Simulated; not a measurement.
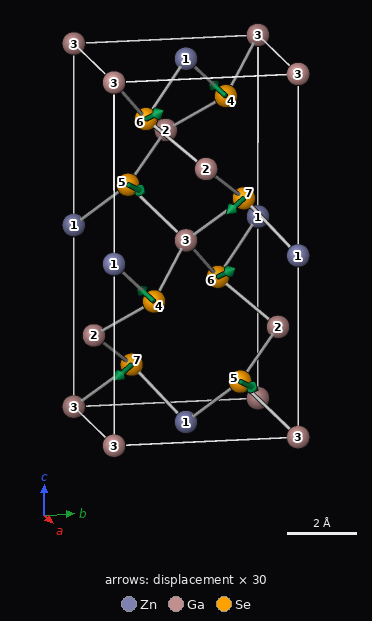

This is a relaxation of crystalline ZnGa₂Se₄ (built on the database structure type). The starting structure is drawn; green arrows show the displacements (the part carried along by the change of the cell is left out), 30 times their true length.

A ball-and-stick model of the conventional cell (2 times the calculation's cell), seen slightly off an axis. Lengths and directions refer to the drawn axes.

The calculation used an electronic-structure code, DFT, r2SCAN+rVV10, plane waves, PAW. Set-up: plane-wave cutoff 500 eV; k-point mesh 6 × 6 × 6; occupations fermi dirac; smearing width 0.03 eV; no spin polarisation; cell and atoms relaxed; force threshold 0.01 eV/Å; at most 120 steps.

Which element moves most?

Answer. Selenium: up to 0.029 Å, against 0.000 Å for gallium.

What happened in the run?

Answer. Over 3 accepted moves (4 points after the start) the energy falls by 1.1 meV per atom. Largest force component: 0.13 eV/Å at the start, 0.0012 eV/Å at the end. Pressure: −0.08 GPa at the start and 0.01 GPa at the end. At 1 point the geometry stayed and the basis and grid were re-selected for the new cell (energy shift of less than 0.05 meV per atom at most each time). The largest moves relative to the cell, 0.029 Å, are those of Se4, Se5, Se6 and Se7. Se7 goes along [2 −3 −1]. Ga and Zn stay in place. The drawn cell changes as follows: a = b 5.507 → 5.524 Å (+0.3 %), c 10.857 → 10.877 Å (+0.2 %); the volume changes by +0.8 %. Among the contacts that change: Ga2–Se4 2.424 → 2.416 Å, Ga3–Se4 2.421 → 2.415 Å. The space group stays I-4 (No. 82).

Timing: the r2SCAN+rVV10 relaxation behind this (7 atoms in its input) took 1.9 min on 4 threads of Arm Neoverse V1, with a peak memory of 1.5 GiB. The command was `dft run input.yaml --threads 4 --pin off --max-ram 4608MiB --backend cpu --events-out ev --progress --plain --runs-dir out`. The host was shared, so the time is rough. The program was a development build.
